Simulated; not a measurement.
A structure file:

```cif
data_structure
_symmetry_space_group_name_H-M 'F m -3 m'
_symmetry_Int_Tables_number 225
_cell_length_a 5.7065
_cell_length_b 5.7065
_cell_length_c 5.7065
_cell_angle_alpha 90.000
_cell_angle_beta 90.000
_cell_angle_gamma 90.000
_cell_volume 185.83
loop_
_atom_site_label
_atom_site_type_symbol
_atom_site_symmetry_multiplicity
_atom_site_Wyckoff_symbol
_atom_site_fract_x
_atom_site_fract_y
_atom_site_fract_z
_atom_site_occupancy
In1 In 4 a 0.00000 0.00000 0.00000 1
P1 P 4 b 0.50000 0.00000 0.00000 1
```

### Characterise the structure given above.

The formula is InP. The structure has Fm-3m (No. 225) symmetry and a face-centred cubic lattice. In terms of structure types, this is rock salt (NaCl type). Atoms per cell: 8 (4 In, 4 P). Each In atom has six P in an octahedral arrangement at 2.85 Å around it. The neighbours of P are six In in an octahedral arrangement at 2.85 Å. The bonds build a three-dimensional framework.

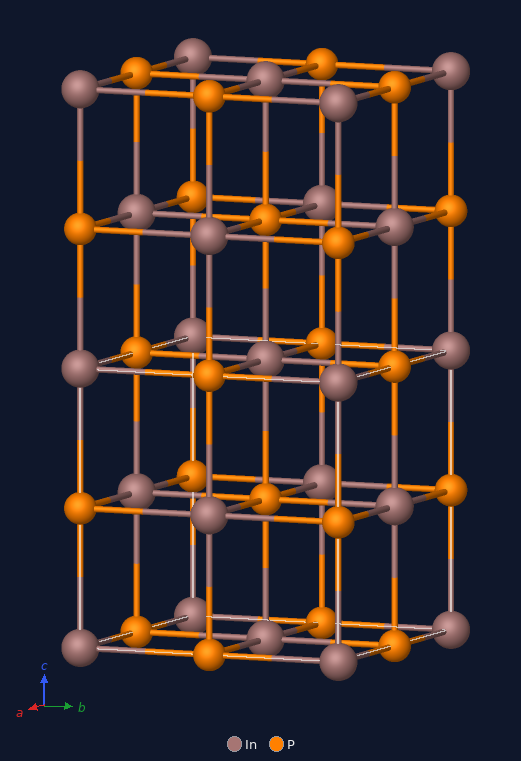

An orthographic ball-and-stick view of the structure, slightly off an axis. 1×1×2 cells are drawn; the solid outline is the conventional unit cell.

Its origin is a structure as deposited in the Crystallography Open Database. The cell was then strained or its atoms displaced on purpose. It was run through an electronic-structure code as a DFT input.

At this level of theory the cell isn't at rest (stretched, at -5 GPa), so its distances can differ from those at equilibrium, the more so the softer the solid.

Run time: the PBE single point behind this (2 atoms in its input) took 14 s (wall time) on 2 threads of Intel Xeon at 2.5 GHz (Skylake/Cascade Lake), with a peak memory of 0.42 GiB. The command was `dft run input.yaml --threads 2 --pin off --max-ram 5120MiB --backend cpu --events-out ev --progress --plain --runs-dir out`. The host was shared with other jobs. The program was a development build.
